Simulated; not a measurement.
## Electronic structure of ZnO in real space

Input

```
crystal:
  lattice:
    - [5.6084659101, 0.0, 0.0]
    - [0.0, 5.6084659101, 0.0]
    - [0.0, 0.0, 3.2791201825]
  atoms:
    - { symbol: Zn, position: [0.1816771479, 0.1816771479, 0.5] }
    - { symbol: Zn, position: [0.8183228521, 0.8183228521, 0.5] }
    - { symbol: Zn, position: [0.6816771479, 0.3183228521, 0.0] }
    - { symbol: Zn, position: [0.3183228521, 0.6816771479, 0.0] }
    - { symbol: O, position: [0.8184281459, 0.1815718541, 0.5] }
    - { symbol: O, position: [0.1815718541, 0.8184281459, 0.5] }
    - { symbol: O, position: [0.6815718541, 0.6815718541, 0.0] }
    - { symbol: O, position: [0.3184281459, 0.3184281459, 0.0] }
basis:
  ecutwfc: 420
kpoints:
  mp_grid: { grid: [6, 6, 8] }
hamiltonian:
  xc: lda
scf:
  occupations: { method: fixed }
output:
  forces: true
  stress: true
  eigenvalues: true
  write_density: true
  write_potential: true
  elf: true
  volumetric_format: npy
relax:
  adjacent_minimum: "off"
  f_tol: 0.001
  max_steps: 60
  cell: { stress_tol: 0.01 }
```

Command:

```sh
dft run input.yaml --threads 2 --pin off --max-ram 7168MiB --backend cpu --events-out ev --progress --plain --runs-dir out
```

Below, planes, directions and counts refer to the conventional cell (a = 5.44 Å, b = 5.44 Å, c = 3.20 Å, α = 90.00°, β = 90.00°, γ = 90.00°).

The fields are those of the relaxed geometry.

Space group P4₂/mnm; a cell that goes back to a database of computed crystals (as listed there, or changed since), not necessarily the ambient phase.

All numbers below come from DFT LDA, scalar-relativistic, plane waves, PAW.

Core electrons are frozen (PAW), and the valence fields are smoothed inside the atomic spheres.

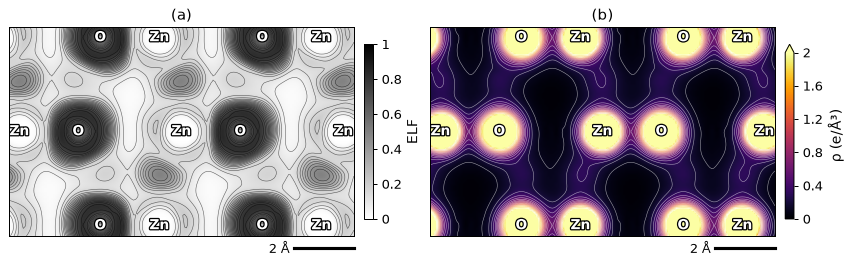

Figure 1. (a) ELF; (b) valence pseudo-density on the (101) plane of the conventional cell.

Read the bonding off the picture.

Answer. The section cuts through Zn and O sites.
Zn–O (1.98 Å): the density is about 0.61 e/Å³ at the midpoint; the ELF peaks at about 0.85 in the valence shell of O, 0.6 Å from its nucleus, and is about 0.25 at the midpoint: no localised pair shows between them.
Between the atoms the lowest density in this plane is 0.02 e/Å³.

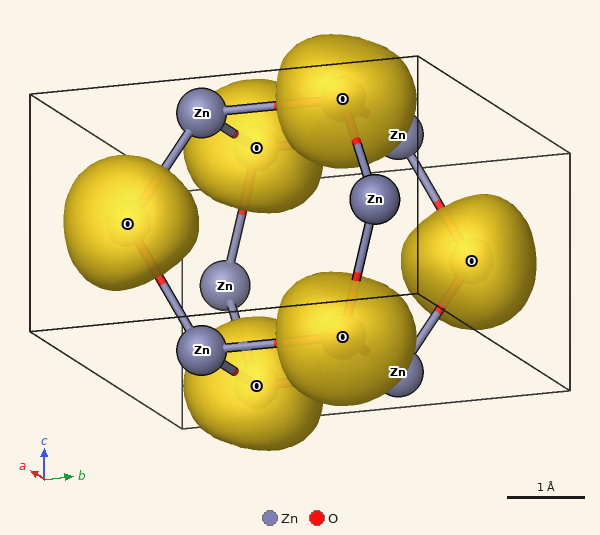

Figure 2. Isosurface of the ELF at 0.6 (yellow), seen at an oblique angle. Core shells and regions of very low density are left out. Sticks mark near contacts.

What do the ELF domains correspond to?

Answer. At this value the surface marks out four regions wrapped around O (the valence shell of each), counted in one cell of 8 atoms. Regions shared between cells count once. Profiles from the grid: Zn–O (1.91 Å): the ELF peaks at about 0.85 in the valence shell of O, 0.6 Å from its nucleus, and is about 0.30 at the midpoint; no shared electron pair shows on this line.

Does the calculation give a band gap?

Answer. It is gapped, with a Kohn–Sham gap of 0.78 eV at the computed k-points (the band edges may lie off the mesh, which would make the gap smaller).

The LDA cell relaxation behind this (8 atoms in its input) took 2.6 min on 2 threads of Intel Xeon at 2.5 GHz (Skylake/Cascade Lake), with a peak memory of 0.51 GiB. The host was shared, and the program was a development build.
